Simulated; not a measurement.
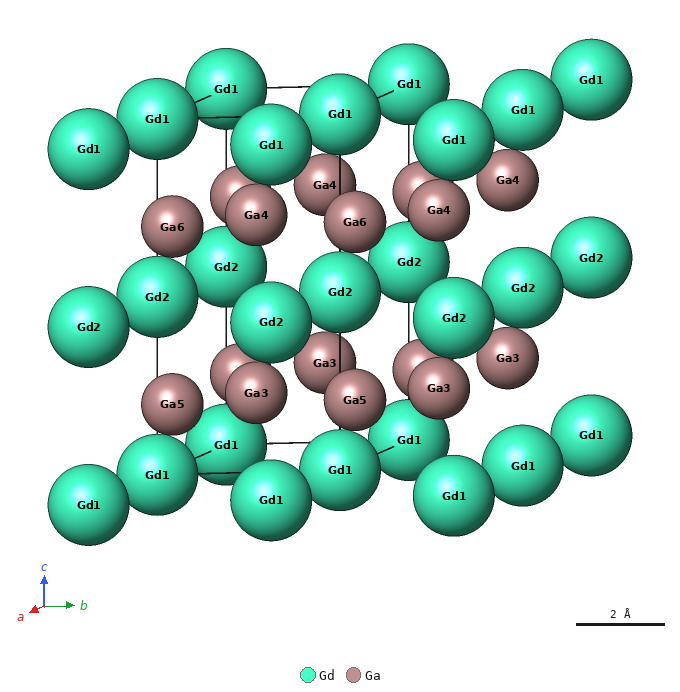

**Figure 1.** The input geometry (spheres-only view of the cell of the calculation, repeated 2 × 2 × 1, seen slightly off an axis; atoms are numbered from 1 in the order of the input).

Single-point calculation of GdGa2 (part 1 of 4)

GdGa2 (6 atoms in the cell), computed with DFT, PBE, PAW, plane waves, scalar-relativistic.

The structure derives from an entry of the Crystallography Open Database. It belongs to a series of runs on one base structure; here: moments in random directions, preconditioner ldos. Figures and captions count atoms from 1; the log counts them from 0 in places.

**The program's output**
```
band count auto-derived: 112, from the close of a first SCF at 106 (N_el = 88.0; filled up to band 88; 106 by the electrons, moments and atoms)
Engine: dft, x86_64-unknown-linux-gnu
Pseudopotentials: kind: paw
Pseudopotential: Gd, paw, valence charge 18, recommended cutoff 420 eV (normal), Gd.paw
Pseudopotential: Ga, paw, valence charge 13, recommended cutoff 420 eV (normal), Ga.paw
Functional definition: PBE
  parameter kappa = 0.804
  parameter beta = 0.06672455060314922
  exchange = pbe_x(kappa = kappa, mu = beta*pi^2/3)
  correlation = pbe_c(beta = beta)
Crystal: 6 atoms, lattice volume = 127.788 Å³
Basis set: ecut = 420 eV, 2493 PW (Γ), exchange–correlation on 60×60×120 points (8 copies of the dense FFT grid, shifted against one another)
Bands: 106, of which v1, the nominal top of the filled ones, is band 88 counted from 1 (87 counted from 0)
Symmetry: 48 space group operations + 48 with time reversal
Moments: of one size on atoms that these operations exchange, one fixing the others by the rotation that the starting moments gave each, and all in one plane where the starting moments lie in one or along one axis (crystal.symmetry.detect: false holds none)
k-points: 10 of 50
Non-local potential: Gd, projectors of the file, l = 0: 3, l = 1: 2, l = 2: 2, l = 3: 3
Non-local potential: Ga, projectors of the file, l = 0: 2, l = 1: 2, l = 2: 3, l = 3: 1
PAW form: soft (Blöchl's): semilocal exchange-correlation on the pseudo side does not see the compensation charge
PAW one-centre angular grid: Gd, 590 points (default); XC on its mesh's 2841 points in the sphere
PAW one-centre angular grid: Ga, 590 points (default); XC on its mesh's 2681 points in the sphere
Initial density: superposition of atomic densities (chi_scale 0.1, normalization cell, long waves kept (reshape's long-wave potential 0.00 eV rms))
Starting moments: Σ|m| = 14 μB on 2 of 6 sites
Initial wavefunctions: pseudopotential atomic-orbital guess
Functional: x = pbe(κ = 0.804, μ = 0.2195149727645171), c = pbe(β = 0.06672455060314922)
spin=Noncollinear: LDOS preconditioning applied to the charge; magnetization (m_x, m_y, m_z) channels mix plain (no charge-response kernel on spin).
```

Cost: the run behind this (6 atoms in its input) needed 87 s of wall time on 4 threads of Intel Xeon 6975P-C (Granite Rapids), with a peak memory of 1.5 GiB. Launch command: `dft run input.yaml --threads 4 --pin off --max-ram 9216MiB --backend cpu --events-out ev --progress --plain --runs-dir out`. The host was shared, and the program was a development build.
